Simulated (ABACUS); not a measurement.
Electronic-structure run of BeTe (part 2 of 2)

Continued. System: BeTe (F-43m, 2 atoms in the cell). Method: Kohn-Sham DFT of a periodic cell, PBEsol, GBRV ultrasoft 1.5 PBE, no spin polarisation (ABACUS 3.10.1); cutoff 544.23 eV, 6×6×6 k-mesh, fermi-dirac of 0.05 eV. The structure derives from an entry of the Crystallography Open Database.

Geometry of the input (Å; fractional positions):
```
0.0000  2.7700  2.7700
2.7700  0.0000  2.7700
2.7700  2.7700  0.0000
Te 0.7500  0.7500  0.7500
Be 0.0000  0.0000  0.0000
```

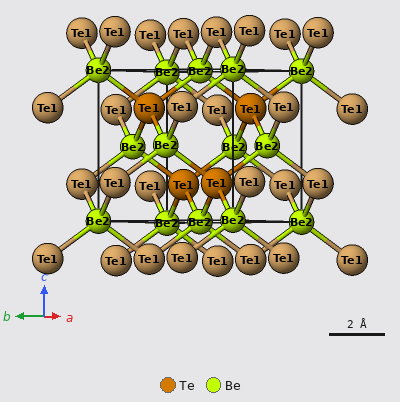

Figure 1. The structure as given in the input (ball-and-stick view of the cell 4 times as large as that of the calculation, set on its symmetry axes, seen at an oblique angle; neighbours outside the cell are drawn fainter; atoms are numbered from 1 in the order of the input).

## Output, continued
```
 PARALLEL PW FOR WAVE FUNCTIONS
     PROC   COLUMNS(POT)             PW
        1            169           1471
 --------------- sum -------------------
        1            169           1471

 SETUP NONLOCAL PSEUDOPOTENTIALS IN PLANE WAVE BASIS
 Te non-local projectors:
 projector 1 L=0
 projector 2 L=0
 projector 3 L=1
 projector 4 L=1
 projector 5 L=2
 Be non-local projectors:
 projector 1 L=0
 projector 2 L=0
 projector 3 L=0
 projector 4 L=1
 projector 5 L=1
 projector 6 L=2
      TOTAL NUMBER OF NONLOCAL PROJECTORS = 27

 Init Non-Local PseudoPotential table :
 Init Non-Local-Pseudopotential done.

                                     npwx = 1243

 Make real space PAO into reciprocal space.
       max mesh points in Pseudopotential = 771
     dq(describe PAO in reciprocal space) = 0.01
                                    max q = 763

 number of pseudo atomic orbitals for Te is 2
WARNING: norm of atomic wavefunction # 2 of atomic type Te is 0.999973, renormalized

 number of pseudo atomic orbitals for Be is 3
WARNING: norm of atomic wavefunction # 2 of atomic type Be is 0.999961, renormalized
WARNING: norm of atomic wavefunction # 3 of atomic type Be is 0.9985, renormalized

 -------------------------------------------
 SELF-CONSISTENT
 -------------------------------------------
                                 init_chg = atomic

 PW ALGORITHM --------------- ION=   1  ELEC=   1--------------------------------

 Notice: Threshold on eigenvalues was too large.
 hsover_error=0.1 > DRHO=0.0360397
 Origin diag ethr = 0.01
 New diag ethr = 0.000360397

 Density error is 0.0361514232763
                          Error Threshold = 0.000360397355467
----------------------------------------------------------
     Energy           Rydberg                 eV
----------------------------------------------------------
 E_KohnSham     -54.5498985466       -742.1894455561
 E_Harris       -54.1270708519       -736.4365796359
 E_Fermi        0.4827569777         6.5682456464
----------------------------------------------------------

 PW ALGORITHM --------------- ION=   1  ELEC=   2--------------------------------

 Density error is 0.00216400973736
                          Error Threshold = 0.000361514232763
----------------------------------------------------------
     Energy           Rydberg                 eV
----------------------------------------------------------
 E_KohnSham     -54.5529711073       -742.2312498886
 E_Harris       -54.5170138272       -741.7420259945
 E_Fermi        0.4931969603         6.7102888962
----------------------------------------------------------

 PW ALGORITHM --------------- ION=   1  ELEC=   3--------------------------------

 Density error is 0.00010023604541
                          Error Threshold = 2.16400973736e-05
----------------------------------------------------------
     Energy           Rydberg                 eV
----------------------------------------------------------
 E_KohnSham     -54.5531341162       -742.2334677385
 E_Harris       -54.5356421096       -741.9954767791
 E_Fermi        0.4980776532         6.7766941295
----------------------------------------------------------

 PW ALGORITHM --------------- ION=   1  ELEC=   4--------------------------------

 Density error is 3.29651098693e-06
                          Error Threshold = 1.0023604541e-06
----------------------------------------------------------
     Energy           Rydberg                 eV
----------------------------------------------------------
 E_KohnSham     -54.5531462346       -742.2336326180
 E_Harris       -54.5526139939       -742.2263911119
 E_Fermi        0.4993465246         6.7939580116
----------------------------------------------------------

 PW ALGORITHM --------------- ION=   1  ELEC=   5--------------------------------

 Density error is 2.57747872428e-08
                          Error Threshold = 3.29651098693e-08
----------------------------------------------------------
     Energy           Rydberg                 eV
----------------------------------------------------------
 E_KohnSham     -54.5531470339       -742.2336434934
 E_Harris       -54.5529183862       -742.2305325810
 E_Fermi        0.4996082812         6.7975193918
----------------------------------------------------------

 PW ALGORITHM --------------- ION=   1  ELEC=   6--------------------------------

 Density error is 9.05014642381e-10
                          Error Threshold = 2.57747872428e-10
----------------------------------------------------------
     Energy           Rydberg                 eV
----------------------------------------------------------
 E_KohnSham     -54.5531470479       -742.2336436840
 E_KS(sigma->0) -54.5531470479       -742.2336436827
 E_Harris       -54.5530825235       -742.2327657844
 E_band         -13.2283188850       -179.9805117964
 E_one_elec     -16.2462990649       -221.0422386948
 E_Hartree      7.4467963368         101.3188620257
 E_xc           -19.3037860513       -262.6414832708
 E_Ewald        -26.4498582683       -359.8687837415
 E_entropy(-TS) -0.0000000002        -0.0000000026
 E_descf        0.0000000000         0.0000000000
 E_exx          0.0000000000         0.0000000000
 E_Fermi        0.4996237669         6.7977300861
----------------------------------------------------------

 charge density convergence is achieved
 final etot is -742.23364368 eV
 EFERMI = 6.7977300861 eV

 STATE ENERGY(eV) AND OCCUPATIONS    NSPIN == 1
 1/4 kpoint (Cartesian) = 0.0000 0.0000 0.0000 (1243 pws)
       1       -93.4559     0.00925926
       2       -6.68652     0.00925926
       3        5.95937     0.00925926
       4        5.95937     0.00925926
       5        5.95937     0.00925926
       6        9.51006    2.55607e-26
       7        9.51006    2.55607e-26
       8        9.51006    2.55607e-26
       9        10.1262    1.13690e-31
      10        14.7710    5.14295e-72
      11        16.3913    4.34268e-86
      12        16.3913    4.34268e-86
      13        17.7346        0.00000
      14        17.7346        0.00000
      15        17.7346        0.00000

 2/4 kpoint (Cartesian) = 0.030084 0.030084 0.030084 (1230 pws)
       1       -93.4557      0.0740741
       2       -6.40686      0.0740741
       3        3.84648      0.0740741
       4        5.54657      0.0740741
       5        5.54657      0.0740741
       6        9.48579    3.32253e-25
       7        10.1093    1.27590e-30
       8        10.1093    1.27590e-30
       9        12.1010    6.39495e-48
      10        15.1444    2.35374e-74
      11        15.1444    2.35374e-74
      12        15.3237    6.51044e-76
      13        17.3569        0.00000
      14        20.3661        0.00000
      15        20.3661        0.00000

 3/4 kpoint (Cartesian) = 0.060168 0.060168 0.060168 (1236 pws)
       1       -93.4558      0.0740741
       2       -5.69808      0.0740741
       3        1.23216      0.0740741
       4        4.97843      0.0740741
       5        4.97843      0.0740741
       6        9.21828    6.99824e-23
       7        10.5318    2.72628e-34
       8        10.5318    2.72628e-34
       9        13.9858    2.71976e-64
      10        15.7761    7.66066e-80
      11        15.8186    3.27625e-80
      12        15.8186    3.27625e-80
      13        19.1863        0.00000
      14        22.9982        0.00000
      15        22.9982        0.00000

 4/4 kpoint (Cartesian) = 0.090253 0.090253 0.090253 (1224 pws)
       1       -93.4557      0.0370370
       2       -5.20408      0.0370370
       3      0.0599667      0.0370370
       4        4.76027      0.0370370
       5        4.76027      0.0370370
       6        9.10696    3.24283e-22
       7        10.4475    7.36025e-34
       8        10.4475    7.36025e-34
       9        13.9585    2.35001e-64
      10        17.3499        0.00000
      11        18.0896        0.00000
      12        18.0896        0.00000
      13        19.1064        0.00000
      14        19.7797        0.00000
      15        19.7797        0.00000

------------------------------------------------------------------------------------------
 TOTAL-FORCE (eV/Angstrom)
------------------------------------------------------------------------------------------
                       Te1         0.0000000000         0.0000000000         0.0000000000
                       Be1         0.0000000000         0.0000000000         0.0000000000
------------------------------------------------------------------------------------------

----------------------------------------------------------------
 TOTAL-STRESS (KBAR)
----------------------------------------------------------------
        27.2879330900         0.0000000000         0.0000000000
         0.0000000000        27.2879330900        -0.0000000000
        -0.0000000000        -0.0000000000        27.2879330900
----------------------------------------------------------------
 TOTAL-PRESSURE: 27.287933 KBAR

 --------------------------------------------
 !FINAL_ETOT_IS -742.2336436839589169 eV
 --------------------------------------------
```

## Standard output
```
ABACUS v3.10.1

               Atomic-orbital Based Ab-initio Computation at UStc

 dft_functional readin is: pbesol
 dft_functional in pseudopot file is: PBE
 Please make sure this is what you need
 dft_functional readin is: pbesol
 dft_functional in pseudopot file is: PBE
 Please make sure this is what you need

%%%%%%%%%%%%%%%%%%%%%%%%%%%%%%%%%%%%%%%%%%%%%%%%%%%%%%%%%%%%%%%%%%%%%%%%%%%%%%%%%%%%%%%%%%%%%%%%%%%%%%%%%
 Warning: the number of valence electrons in pseudopotential > 2 for Be: [He] 2s2
 Pseudopotentials with additional electrons can yield (more) accurate outcomes, but may be less efficient.
 If you're confident that your chosen pseudopotential is appropriate, you can safely ignore this warning.
%%%%%%%%%%%%%%%%%%%%%%%%%%%%%%%%%%%%%%%%%%%%%%%%%%%%%%%%%%%%%%%%%%%%%%%%%%%%%%%%%%%%%%%%%%%%%%%%%%%%%%%%%

 UNIFORM GRID DIM        : 30 * 30 * 30
 UNIFORM GRID DIM(BIG)   : 45 * 45 * 45
 UNIFORM GRID DIM(DENSE) : 45 * 45 * 45
 ---------------------------------------------------------
 Self-consistent calculations for electrons
 ---------------------------------------------------------
 SPIN    KPOINTS         PROCESSORS  THREADS
 1       16              4           4
 ---------------------------------------------------------
 Use plane wave basis
 ---------------------------------------------------------
 ELEMENT NATOM       XC
 Te      1
 Be      1
 ---------------------------------------------------------
 Initial plane wave basis and FFT box
 ---------------------------------------------------------
 -------------------------------------------
 SELF-CONSISTENT :
 -------------------------------------------
 START CHARGE      : atomic
 ITER       ETOT/eV          EDIFF/eV         DRHO
 DA1     -7.42189446e+02   0.00000000e+00   3.6151e-02
 DA2     -7.42231250e+02  -4.18043325e-02   2.1640e-03
 DA3     -7.42233468e+02  -2.21784987e-03   1.0024e-04
 DA4     -7.42233633e+02  -1.64879474e-04   3.2965e-06
 DA5     -7.42233643e+02  -1.08754221e-05   2.5775e-08
 DA6     -7.42233644e+02  -1.90539532e-07   9.0501e-10
----------------------------------------------------------------
 TOTAL-STRESS (KBAR)
----------------------------------------------------------------
        27.2879330900         0.0000000000         0.0000000000
         0.0000000000        27.2879330900        -0.0000000000
        -0.0000000000        -0.0000000000        27.2879330900
----------------------------------------------------------------
 TOTAL-PRESSURE: 27.287933 KBAR
```
